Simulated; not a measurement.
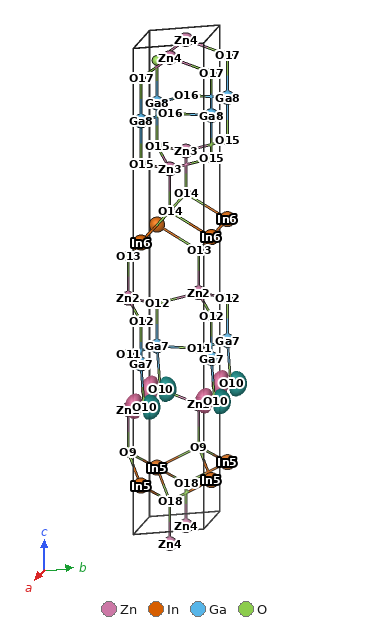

Zn$_{2}$InGaO$_{5}$: one atom of the 18-atom cell (and its periodic copies) was moved a little. Density after less density before, teal at +0.5 and pink at −0.5 e/Å³, seen slightly off an axis; cell a = 3.35 Å, b = 3.35 Å, c = 22.75 Å, α = 90.00°, β = 90.00°, γ = 120.00°. The lobes lie largely inside the PAW sphere, where the density is a smoothed one.

Space group P6_3/mmc. The cell comes from a database of computed structures, not from a measurement.

All numbers below come from an electronic-structure code, DFT PBE, scalar-relativistic, plane waves, PAW.

**Find the displaced atom and its direction.**

O10 moved towards the teal lobe, to the right in the picture. In the run the shift was 0.15 Å along [1 2 0] in the axes of the cell drawn.

**How much does the computed force on the atom change?**

The force on it changes by 1.57 eV/Å along the move, against it: a stiffness of about 10 eV/Å² for this sublattice shift.

Of two timed runs behind this (inputs of 18 atoms), the shorter took 66 s of wall time and the longer 98 s, on 4 threads of Intel Xeon Platinum 8259CL (Skylake/Cascade Lake). The hosts were shared, and the program was a development build.
